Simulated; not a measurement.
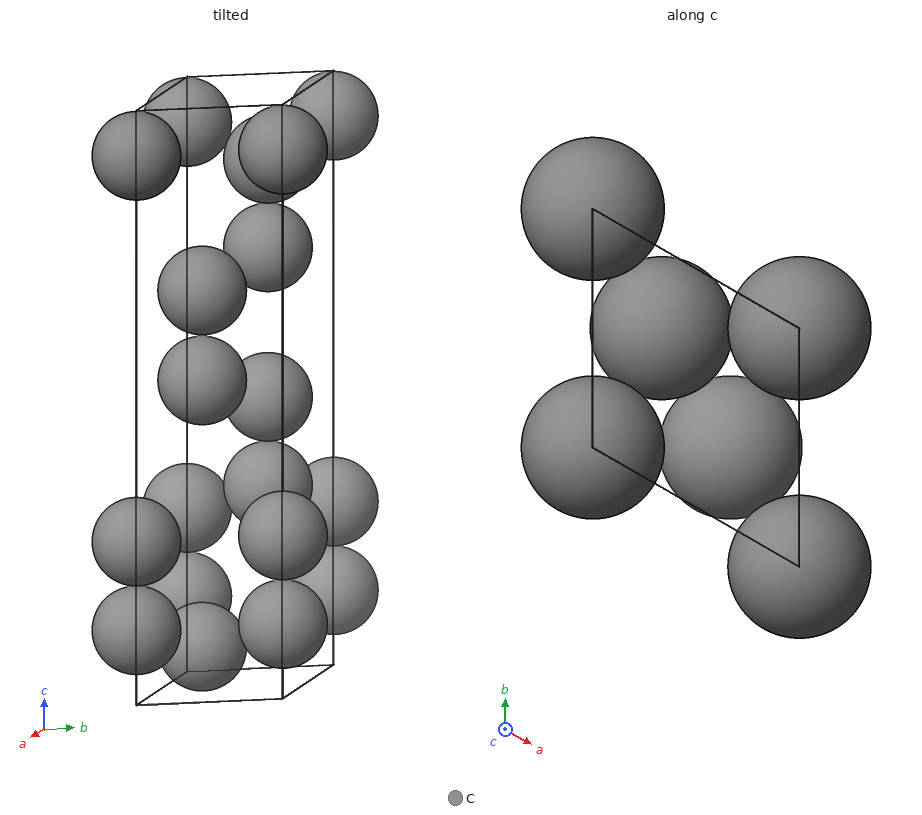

Structure drawing (space-filling), viewed slightly off an axis and along the c axis. The parallelepiped is the conventional unit cell.

C, space group P3m1 (No. 156), a = 2.51 Å, b = 2.51 Å, c = 10.34 Å, α = 90.00°, β = 90.00°, γ = 120.00°.

The calculation used DFT r2SCAN, scalar-relativistic, plane waves, PAW, with wavefunction cutoff 500 eV, k-points about 0.29 Å⁻¹ apart, Gaussian smearing of 0.05 eV, no spin polarisation.

Does it come out as a metal, or with a gap?

Answer. No gap: in this calculation bands cross the Fermi level.

What pressure does the calculation give for this cell?

Answer. The computed pressure is 5.2 GPa (compressed: it would expand). The stress isn't hydrostatic: its largest component is 28.0 GPa in size.

The structure comes from an entry, possibly a prediction, of the Crystallography Open Database. The cell was then strained or its atoms displaced on purpose. A calculation with the program used it as input.

At this level of theory the run's own cell isn't at rest (compressed, at 5 GPa and forces up to 4.6 eV/Å), so its distances can differ from those at equilibrium, the more so the softer the solid.

Timing: the r2SCAN single point behind this (10 atoms in its input) took 18 s on 2 threads of Intel Xeon Platinum 8375C (Ice Lake), with a peak memory of 0.54 GiB. The command was `dft run input.yaml --threads 2 --pin off --max-ram 5120MiB --backend cpu --events-out ev --progress --plain --runs-dir out`. The host was shared with other jobs. The program was a development build.
